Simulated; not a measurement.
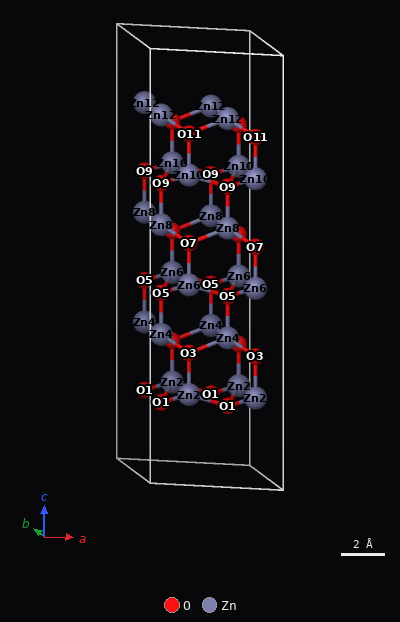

Figure 1. The structure as given in the input (ball-and-stick view of the 2 × 2 repeat of the cell, with the vacuum cut short, seen slightly off an axis; atoms are numbered from 1 in the order of the input).

## Run report: ZnO, single-point calculation (part 1 of 3)

System: ZnO (slab, 12 atoms in the cell).
Method: DFT, r2SCAN, plane waves, PAW, Ueff = -5 eV on O p, no spin polarisation.

The structure derives from an entry of the Crystallography Open Database. Some settings of this run were made unusual or wrong on purpose. Figures and captions count atoms from 1; the log counts them from 0 in places.

The input
```yaml
crystal:
  lattice:
    - [3.2300563402, 0.0, 0.0]
    - [-1.6150281701, 2.7973108462, 0.0]
    - [0.0, 0.0, 28.6666317632]
  atoms:
    - { symbol: O, position: [0.3333333333, 0.6666666667, 0.2616282255] }
    - { symbol: Zn, position: [0.6666666667, 0.3333333333, 0.2836475183] }
    - { symbol: O, position: [0.6666666667, 0.3333333333, 0.3525730768] }
    - { symbol: Zn, position: [0.3333333333, 0.6666666667, 0.3745923695] }
    - { symbol: O, position: [0.3333333333, 0.6666666667, 0.443517928] }
    - { symbol: Zn, position: [0.6666666667, 0.3333333333, 0.4655372208] }
    - { symbol: O, position: [0.6666666667, 0.3333333333, 0.5344627792] }
    - { symbol: Zn, position: [0.3333333333, 0.6666666667, 0.556482072] }
    - { symbol: O, position: [0.3333333333, 0.6666666667, 0.6254076305] }
    - { symbol: Zn, position: [0.6666666667, 0.3333333333, 0.6474269232] }
    - { symbol: O, position: [0.6666666667, 0.3333333333, 0.7163524817] }
    - { symbol: Zn, position: [0.3333333333, 0.6666666667, 0.7383717745] }
basis:
  ecutwfc: 500
kpoints:
  mp_grid: { grid: [9, 9, 1] }
hamiltonian:
  xc: r2scan
  hubbard: { sites: [{ species: O, l: p, u_eff: -5.0 }] }
scf:
  occupations: { method: gaussian, width: 0.05 }
  max_iter: 100
output:
  forces: true
  eigenvalues: true
  stress: true
efield:
  axis: 3
  dipole_correction: true
  ramp_width: 0.04
```

Launch command:
```bash
dft run input.yaml --threads 1 --pin off --max-ram 3072MiB --backend cpu --events-out ev --progress --plain --runs-dir out
```

The program's output
```
O: projections on atomic orbitals take those of the free atom [He] 2s2 2p4, of charge +0.00 (hamiltonian.pseudopotentials.projection_atoms); the dataset's partial waves leave at most 1.9e-8 of an orbital's norm unspanned inside its sphere
Zn: projections on atomic orbitals take those of the free atom [Ar] 3d10 4s2, of charge +0.00 (hamiltonian.pseudopotentials.projection_atoms); the dataset's partial waves leave at most 6.8e-7 of an orbital's norm unspanned inside its sphere
Engine: dft, x86_64-unknown-linux-gnu
Pseudopotentials: kind: paw
Pseudopotential: O, paw, valence charge 6, recommended cutoff 500 eV (meta_gga), O.paw
Pseudopotential: Zn, paw, valence charge 12, recommended cutoff 500 eV (meta_gga), Zn.paw
Functional definition: r2SCAN
  parameter k0 = 0.174
  parameter k1 = 0.065
  parameter a1 = 4.9479
  exchange = r2scan_x(k0 = k0, k1 = k1, a1 = a1)
  correlation = r2scan_c
Crystal: 12 atoms, lattice volume = 259.017 Å³
Basis set: ecut = 500 eV, 6531 PW (Γ), exchange–correlation on 96×96×864 points (64 copies of the dense FFT grid, shifted against one another)
Bands: 66, of which v1, the nominal top of the filled ones, is band 54 counted from 1 (53 counted from 0)
Symmetry: 6 space group operations
Space group: P3m1 (ITA 156), of the structure as read, at distance tolerance 6.4e-5 Å
k-points: 12 of 81 (time reversal used)
Non-local potential: O, projectors of the file, l = 0: 2, l = 1: 2, l = 2: 1
Non-local potential: Zn, projectors of the file, l = 0: 2, l = 1: 2, l = 2: 3, l = 3: 1
PAW form: soft (Blöchl's): semilocal exchange-correlation on the pseudo side does not see the compensation charge
PAW frozen core: O, regenerated for the run's functional (the file was generated under x = pbe(κ = 0.804, μ = 0.2195149727645171), c = pbe(β = 0.06672455060314922))
PAW frozen core: Zn, regenerated for the run's functional (the file was generated under x = pbe(κ = 0.804, μ = 0.2195149727645171), c = pbe(β = 0.06672455060314922))
PAW one-centre angular grid: O, 302 points (default); XC on 160 Gauss nodes
PAW one-centre angular grid: Zn, 590 points (default); XC on 261 of its mesh's 2673 points in the sphere
Initial density: superposition of atomic densities (neutral atoms: chi_scale 0, normalization atom)
Initial wavefunctions: pseudopotential atomic-orbital guess
Functional: x = r2scan, c = r2scan; τ floored in thin density (d = 2e-4 eV/Å³)
```

Time and hardware: the run behind this (12 atoms in its input) took 72 s (wall time) on one thread (processor not recorded). The program was a development build.
